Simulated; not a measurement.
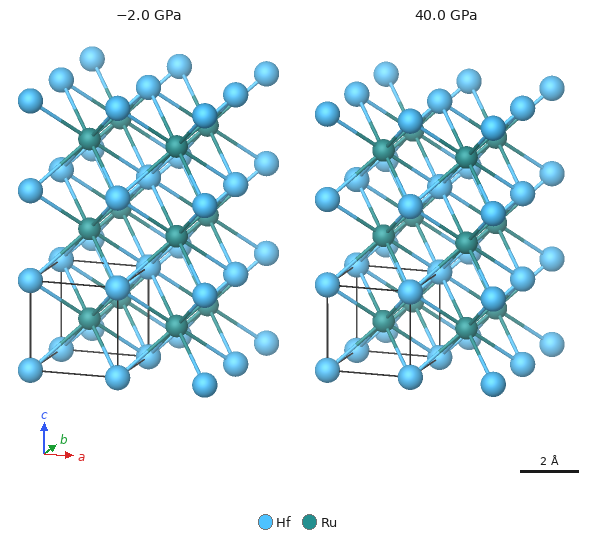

Crystalline HfRu (set up in Pm-3m), relaxed (cell and atoms) at several target pressures. The picture shows the first and the last member. Style: ball-and-stick. Shown: the cell of the calculation, repeated 2 × 2 × 3 with one cell outlined, slightly off an axis.

Computed with an electronic-structure code: DFT PBEsol, scalar-relativistic, plane waves, PAW. Settings: plane-wave cutoff 420 eV; k-point mesh 14 × 14 × 14; occupations gaussian; smearing width 0.1 eV; no spin polarisation; cell and atoms relaxed; force threshold 0.008 eV/Å.

```csv
pressure (GPa),volume (Å³/atom),a (Å)
−2.0,16.684,3.219
0.0,16.519,3.209
2.0,16.372,3.199
5.0,?,?
10.0,15.821,3.163
20.0,15.253,3.125
40.0,14.353,3.062
```

### One row is withheld. What does the calculation give there?

Murnaghan's form V = V₀(1 + B′P/B₀)^(−1/B′), with V₀ = 16.519 Å³ from the row at zero pressure, fits the other rows with B₀ = 213 GPa and B′ = 3.95 (largest miss 0.006 Å³). At 5.0 GPa it gives 16.519 × (1 + 3.95 × 5.0/213)^(−1/3.95) = 16.152 Å³ per atom. The calculation gives 16.147 Å³/atom (a = 3.184 Å). The estimate is 0.005 Å³/atom too high. From the first member to the last: Hf–Hf 3.219 → 3.062 Å, Hf–Ru 2.788 → 2.652 Å.

The whole series:

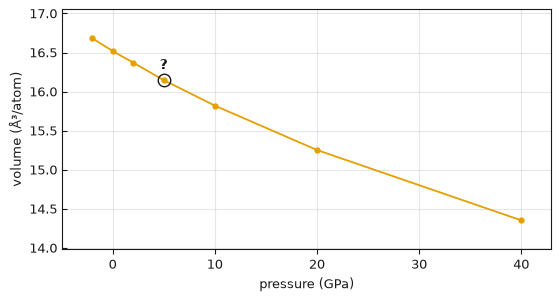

Whether another phase lies lower wasn't checked.

Run times: 7 of the runs behind this (inputs of 2 atoms) took 4.5 to 29 s of wall time each (median 8 s), on one thread of AMD EPYC 9R45 (Zen 5) or Arm Neoverse V2. Of these: PBEsol cell relaxation, 29 s. Launch command of the longest: `dft run input.yaml --threads 1 --pin off --max-ram 3072MiB --backend cpu --events-out ev --progress --plain --runs-dir out`. The hosts were shared, and the program was a development build.
